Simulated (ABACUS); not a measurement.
**Single-point calculation at one volume of an equation of state of WSi₂ (part 2 of 2)**

Continued. System: WSi₂ (I4/mmm, 3 atoms in the cell). Method: Kohn-Sham DFT of a periodic cell, PBE, PseudoDojo NC SR 0.4.1 PBE standard, no spin polarisation (ABACUS 3.10.1); cutoff 1006.82 eV, 12×12×12 k-mesh, fermi-dirac of 0.05 eV. The structure derives from an entry of the Crystallography Open Database. It belongs to a series of runs on one base structure; here: volume scaled by 0.98.

Geometry of the input (Å; fractional positions):
```
-1.5961  1.5961  3.8887
1.5961  -1.5961  3.8887
1.5961  1.5961  -3.8887
W  0.0000  0.0000  0.0000
Si 0.6653  0.6653  -0.0000
Si 0.3347  0.3347  0.0000
```

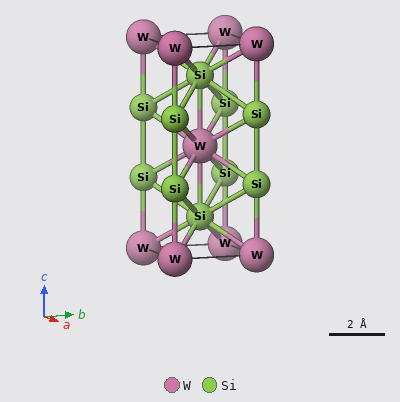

*The structure (ball-and-stick view of the cell 2 times as large as that of the calculation, set on its symmetry axes, seen slightly off an axis).*

Log, continued:
```
 PW ALGORITHM --------------- ION=   1  ELEC=   1--------------------------------
 Notice: Threshold on eigenvalues was too large.
 hsover_error=0.22 > DRHO=0.0379451
 Origin diag ethr = 0.01
 New diag ethr = 0.000172478

 Density error is 0.036906307181
                          Error Threshold = 0.000172477670255
----------------------------------------------------------
     Energy           Rydberg                 eV
----------------------------------------------------------
 E_KohnSham     -168.7005011655      -2295.2880713059
 E_Harris       -169.1460282540      -2301.3497783234
 E_Fermi        1.2686701970         17.2611435619
----------------------------------------------------------

 PW ALGORITHM --------------- ION=   1  ELEC=   2--------------------------------

 Density error is 0.00281749920068
                          Error Threshold = 0.000167755941732
----------------------------------------------------------
     Energy           Rydberg                 eV
----------------------------------------------------------
 E_KohnSham     -168.7022598282      -2295.3119991394
 E_Harris       -168.5504266890      -2293.2462033018
 E_Fermi        1.2580664217         17.1168717971
----------------------------------------------------------

 PW ALGORITHM --------------- ION=   1  ELEC=   3--------------------------------

 Density error is 0.000752116624256
                          Error Threshold = 1.28068145486e-05
----------------------------------------------------------
     Energy           Rydberg                 eV
----------------------------------------------------------
 E_KohnSham     -168.7025625058      -2295.3161172807
 E_Harris       -168.9187448611      -2298.2574291193
 E_Fermi        1.2617258401         17.1666607389
----------------------------------------------------------

 PW ALGORITHM --------------- ION=   1  ELEC=   4--------------------------------

 Density error is 6.31842891737e-05
                          Error Threshold = 3.41871192843e-06
----------------------------------------------------------
     Energy           Rydberg                 eV
----------------------------------------------------------
 E_KohnSham     -168.7027342235      -2295.3184536190
 E_Harris       -168.6391033498      -2294.4527111681
 E_Fermi        1.2586111870         17.1242837097
----------------------------------------------------------

 PW ALGORITHM --------------- ION=   1  ELEC=   5--------------------------------

 Density error is 1.86409773344e-06
                          Error Threshold = 2.87201314426e-07
----------------------------------------------------------
     Energy           Rydberg                 eV
----------------------------------------------------------
 E_KohnSham     -168.7027496529      -2295.3186635471
 E_Harris       -168.7135294940      -2295.4653308095
 E_Fermi        1.2594863246         17.1361905671
----------------------------------------------------------

 PW ALGORITHM --------------- ION=   1  ELEC=   6--------------------------------

 Density error is 1.80956373744e-08
                          Error Threshold = 8.47317151564e-09
----------------------------------------------------------
     Energy           Rydberg                 eV
----------------------------------------------------------
 E_KohnSham     -168.7027503003      -2295.3186723550
 E_Harris       -168.7032757404      -2295.3258213342
 E_Fermi        1.2593580258         17.1344449724
----------------------------------------------------------

 PW ALGORITHM --------------- ION=   1  ELEC=   7--------------------------------

 Density error is 3.19879829625e-09
                          Error Threshold = 8.22528971562e-11
----------------------------------------------------------
     Energy           Rydberg                 eV
----------------------------------------------------------
 E_KohnSham     -168.7027503099      -2295.3186724854
 E_KS(sigma->0) -168.7026818309      -2295.3177407808
 E_Harris       -168.7023346755      -2295.3130174902
 E_band         -5.3988015785        -73.4544638391
 E_one_elec     -30.0978826419       -409.5027016658
 E_Hartree      27.2903695309        371.3045261452
 E_xc           -39.7714449909       -541.1182695701
 E_Ewald        -126.1236552498      -1716.0003639855
 E_entropy(-TS) -0.0001369580        -0.0018634092
 E_descf        0.0000000000         0.0000000000
 E_exx          0.0000000000         0.0000000000
 E_Fermi        1.2593515890         17.1343573962
----------------------------------------------------------

 charge density convergence is achieved
 final etot is -2295.3186725 eV
 EFERMI = 17.134357396 eV

 STATE ENERGY(eV) AND OCCUPATIONS    NSPIN == 1
 1/41 kpoint (Cartesian) = 0.0000 0.0000 0.0000 (2873 pws)
       1       -56.7180     0.00115741
       2       -20.9928     0.00115741
       3       -20.9603     0.00115741
       4       -20.9603     0.00115741
       5        2.86113     0.00115741
       6        10.1230     0.00115741
       7        13.3984     0.00115741
       8        13.6945     0.00115741
       9        14.2128     0.00115741
      10        14.2128     0.00115741
      11        17.7414    6.17224e-09
      12        19.9871    1.92640e-28
      13        20.2384    1.26521e-30
      14        20.2384    1.26521e-30
      15        21.8550    1.15015e-44

 2/41 kpoint (Cartesian) = 0.026105 0.0000 -0.010715 (2895 pws)
       1       -56.7174     0.00925926
       2       -20.9916     0.00925926
       3       -20.9763     0.00925926
       4       -20.9588     0.00925926
       5        2.99639     0.00925926
       6        10.1382     0.00925926
       7        12.9536     0.00925926
       8        13.6979     0.00925926
       9        14.3031     0.00925926
      10        14.4039     0.00925926
      11        17.2229     0.00134597
      12        19.5759    5.74979e-24
      13        19.8368    3.11610e-26
      14        20.3959    4.33818e-31
      15        20.8334    6.87283e-35

 3/41 kpoint (Cartesian) = 0.052210 0.0000 -0.021430 (2899 pws)
       1       -56.7159     0.00925926
       2       -21.0200     0.00925926
       3       -20.9883     0.00925926
       4       -20.9549     0.00925926
       5        3.39521     0.00925926
       6        10.1284     0.00925926
       7        12.1886     0.00925926
       8        13.6061     0.00925926
       9        14.5579     0.00925926
      10        14.5940     0.00925926
      11        16.3562     0.00925926
      12        18.7482    8.88461e-17
      13        19.4511    6.97441e-23
      14        21.2941    6.84091e-39
      15        21.6257    9.02000e-42

 4/41 kpoint (Cartesian) = 0.078315 0.0000 -0.032145 (2874 pws)
       1       -56.7138     0.00925926
       2       -21.0790     0.00925926
       3       -20.9839     0.00925926
       4       -20.9494     0.00925926
       5        4.03737     0.00925926
       6        9.87779     0.00925926
       7        11.6074     0.00925926
       8        13.2170     0.00925926
       9        14.6448     0.00925926
      10        14.8514     0.00925926
      11        15.7105     0.00925926
      12        18.4307    5.09165e-14
      13        19.3946    2.16039e-22
      14        21.5786    2.31303e-41
      15        21.8225    1.76203e-43

 5/41 kpoint (Cartesian) = 0.10442 0.0000 -0.042860 (2883 pws)
       1       -56.7117     0.00925926
       2       -21.1374     0.00925926
       3       -20.9794     0.00925926
       4       -20.9439     0.00925926
       5        4.89030     0.00925926
       6        9.17325     0.00925926
       7        11.4154     0.00925926
       8        12.6375     0.00925926
       9        14.5458     0.00925926
      10        14.6777     0.00925926
      11        15.8566     0.00925926
      12        18.7859    4.18619e-17
      13        19.7901    7.92486e-26
      14        21.0031    2.30661e-36
      15        21.8670    7.23772e-44

 6/41 kpoint (Cartesian) = 0.13053 0.0000 -0.053574 (2886 pws)
       1       -56.7101     0.00925926
       2       -21.1798     0.00925926
       3       -20.9760     0.00925926
       4       -20.9399     0.00925926
       5        5.90680     0.00925926
       6        8.16823     0.00925926
       7        11.3403     0.00925926
       8        12.2666     0.00925926
       9        14.3666     0.00925926
      10        14.3722     0.00925926
      11        16.3798     0.00925926
      12        19.4878    3.34680e-23
      13        20.2937    3.34694e-30
      14        20.5386    2.49737e-32
      15        21.8216    1.79422e-43

[... levels at 35 further k points ...]

------------------------------------------------------------------------------------------
 TOTAL-FORCE (eV/Angstrom)
------------------------------------------------------------------------------------------
                        W1         0.0000000000         0.0000000000         0.0000000000
                       Si1         0.0000000000         0.0000000000         0.1347510134
                       Si2         0.0000000000         0.0000000000        -0.1347510134
------------------------------------------------------------------------------------------

----------------------------------------------------------------
 TOTAL-STRESS (KBAR)
----------------------------------------------------------------
        78.8947400895         0.0000000000         0.0000000000
         0.0000000000        78.8947400895        -0.0000000000
        -0.0000000000        -0.0000000000        91.2641213450
----------------------------------------------------------------
 TOTAL-PRESSURE: 83.017867 KBAR

 --------------------------------------------
 !FINAL_ETOT_IS -2295.3186724853817395 eV
 --------------------------------------------
```

Standard output:
```
ABACUS v3.10.1

               Atomic-orbital Based Ab-initio Computation at UStc

%%%%%%%%%%%%%%%%%%%%%%%%%%%%%%%%%%%%%%%%%%%%%%%%%%%%%%%%%%%%%%%%%%%%%%%%%%%%%%%%%%%%%%%%%%%%%%%%%%%%%%%%%
 Warning: the number of valence electrons in pseudopotential > 6 for W: [Xe] 4f14 5d4 6s2
 Pseudopotentials with additional electrons can yield (more) accurate outcomes, but may be less efficient.
 If you're confident that your chosen pseudopotential is appropriate, you can safely ignore this warning.
%%%%%%%%%%%%%%%%%%%%%%%%%%%%%%%%%%%%%%%%%%%%%%%%%%%%%%%%%%%%%%%%%%%%%%%%%%%%%%%%%%%%%%%%%%%%%%%%%%%%%%%%%

 UNIFORM GRID DIM        : 48 * 48 * 48
 UNIFORM GRID DIM(BIG)   : 48 * 48 * 48
 ---------------------------------------------------------
 Self-consistent calculations for electrons
 ---------------------------------------------------------
 SPIN    KPOINTS         PROCESSORS  THREADS
 1       163             4           4
 ---------------------------------------------------------
 Use plane wave basis
 ---------------------------------------------------------
 ELEMENT NATOM       XC
 W       1
 Si      2
 ---------------------------------------------------------
 Initial plane wave basis and FFT box
 ---------------------------------------------------------
 -------------------------------------------
 SELF-CONSISTENT :
 -------------------------------------------
 START CHARGE      : atomic
 ITER       ETOT/eV          EDIFF/eV         DRHO
 DA1     -2.29528807e+03   0.00000000e+00   3.6906e-02
 DA2     -2.29531200e+03  -2.39278335e-02   2.8175e-03
 DA3     -2.29531612e+03  -4.11814124e-03   7.5212e-04
 DA4     -2.29531845e+03  -2.33633828e-03   6.3184e-05
 DA5     -2.29531866e+03  -2.09928150e-04   1.8641e-06
 DA6     -2.29531867e+03  -8.80784687e-06   1.8096e-08
 DA7     -2.29531867e+03  -1.30431030e-07   3.1988e-09
----------------------------------------------------------------
 TOTAL-STRESS (KBAR)
----------------------------------------------------------------
        78.8947400895         0.0000000000         0.0000000000
         0.0000000000        78.8947400895        -0.0000000000
        -0.0000000000        -0.0000000000        91.2641213450
----------------------------------------------------------------
 TOTAL-PRESSURE: 83.017867 KBAR
```

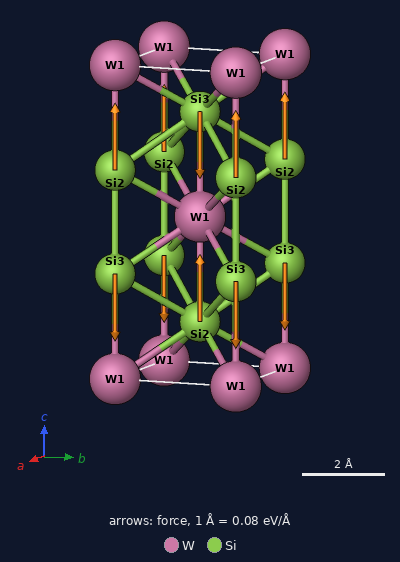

*Forces on the atoms as orange arrows (ball-and-stick view of the cell 2 times as large as that of the calculation, set on its symmetry axes, seen slightly off an axis; atoms are numbered from 1 in the order of the input).*

The largest act on Si2, Si3 (0.13 eV/Å). The geometry is not a stationary point of this energy.
